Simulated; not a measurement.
```xyz
40
Lattice="8.2949 0.0000 0.0000 0.0000 8.2949 0.0000 0.0000 0.0000 8.2949" Properties=species:S:1:pos:R:3 pbc="T T T"
Ba    2.0737    2.0737    2.0737
Ba    6.2212    6.2212    2.0737
Ba    6.2212    2.0737    6.2212
Ba    2.0737    6.2212    6.2212
Ba    6.2212    2.0737    2.0737
Ba    2.0737    6.2212    2.0737
Ba    2.0737    2.0737    6.2212
Ba    6.2212    6.2212    6.2212
Ca    0.0000    0.0000    0.0000
Ca    4.1474    4.1474    0.0000
Ca    4.1474    0.0000    4.1474
Ca    0.0000    4.1474    4.1474
Te    4.1474    0.0000    0.0000
Te    0.0000    4.1474    0.0000
Te    0.0000    0.0000    4.1474
Te    4.1474    4.1474    4.1474
O     2.2313    0.0000    0.0000
O     6.3788    4.1474    0.0000
O     6.3788    0.0000    4.1474
O     2.2313    4.1474    4.1474
O     0.0000    2.2313    0.0000
O     4.1474    6.3788    0.0000
O     4.1474    2.2313    4.1474
O     0.0000    6.3788    4.1474
O     6.0636    0.0000    0.0000
O     1.9161    4.1474    0.0000
O     1.9161    0.0000    4.1474
O     6.0636    4.1474    4.1474
O     4.1474    1.9161    0.0000
O     0.0000    6.0636    0.0000
O     0.0000    1.9161    4.1474
O     4.1474    6.0636    4.1474
O     0.0000    0.0000    2.2313
O     4.1474    4.1474    2.2313
O     4.1474    0.0000    6.3788
O     0.0000    4.1474    6.3788
O     4.1474    0.0000    1.9161
O     0.0000    4.1474    1.9161
O     0.0000    0.0000    6.0636
O     4.1474    4.1474    6.0636
```

Space group Fm-3m; not relaxed (largest force 0.4 eV/Å); computed pressure about 9 GPa in this cell.

Computed with DFT, PAW plane waves, PBE.

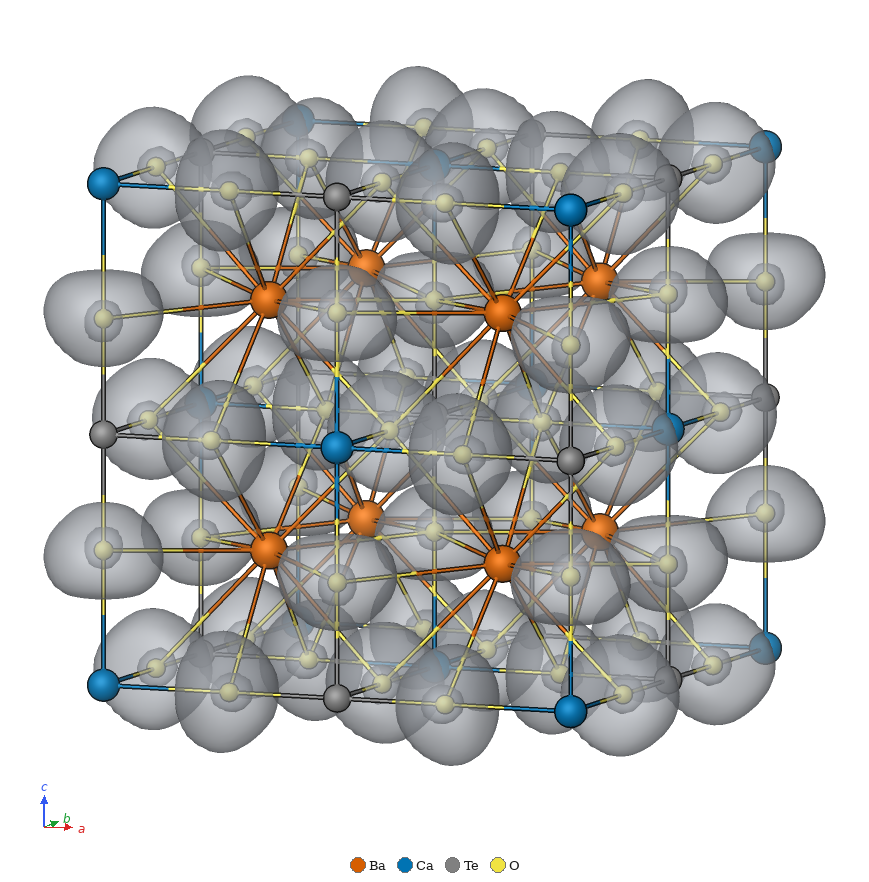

Ba₂CaTeO₆. Isosurface of the electron localisation function at 0.65 (grey), seen slightly off an axis. Core shells are left out. Sticks mark near contacts.

Core electrons are frozen (PAW), and the valence fields are smoothed inside the atomic spheres.

What do the ELF domains correspond to?

The ELF exceeds this value in 24 regions wrapped around O (the valence shell of each), counted in one cell of 40 atoms. Any copies at cell faces, edges or corners count once.

Values along the shortest contacts:
Te–O (1.92 Å): the ELF peaks at about 0.80 in the valence shell of O, 0.6 Å from its nucleus, and is about 0.45 at the midpoint. Ca–O (2.23 Å): the ELF peaks at about 0.80 in the valence shell of O, 0.6 Å from its nucleus, and drops to about 0.10 between the two atoms: an ionic contact with no shared pair.

Timing: the run behind this (10 atoms in its input) took 2.2 min of wall time on one thread (processor not recorded). The program was a development build.
